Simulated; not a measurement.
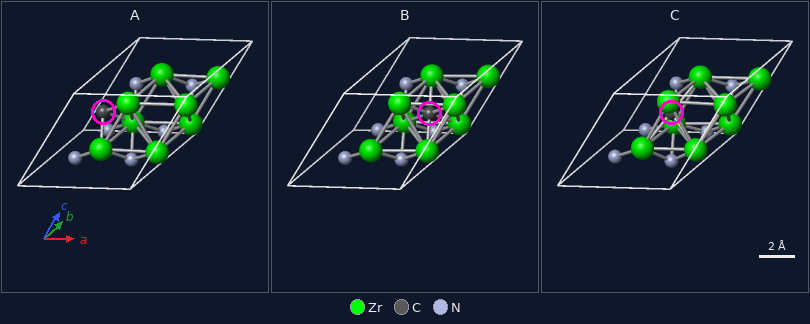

3 geometries from a converged minimum-energy path of a defect cell of composition Zr₈CN₆ (15 atoms in the cell), shuffled. A ball-and-stick model of the reduced simulation cell (origin moved), seen from a free direction. The moving atom is ringed, with any periodic copies. Lengths and directions refer to the drawn axes. Bonds to atoms that aren't drawn are left out.

Computed with an electronic-structure code, DFT PBE, scalar-relativistic, plane waves, PAW. Run with plane-wave cutoff 420 eV; k-point mesh 4 × 4 × 4; Gaussian smearing 0.1 eV; 5 movable images; climbing image.

Which frame is the top of the path?

Answer. C. In order along the path, whose images run from 0 to 6: B (image 0, 0.00 eV), C (image 3, +5.06 eV), A (image 6, 0.00 eV). The C atom travels furthest, 3.25 Å from end to end, along −a, on a straight line. At the highest image its nearest neighbour (Zr) is 1.95 Å away, against 2.28 Å at the start, and the surrounding atoms stand up to 0.29 Å off the mean of their end positions.

Limits of the set-up: the periodic images lie only 6.5 Å apart, so the values are limited by the cell's size.

Cost: 6.6 min on 4 threads of AMD EPYC 7R13 Processor (Zen 3) (shared host), peak memory 2.6 GiB.
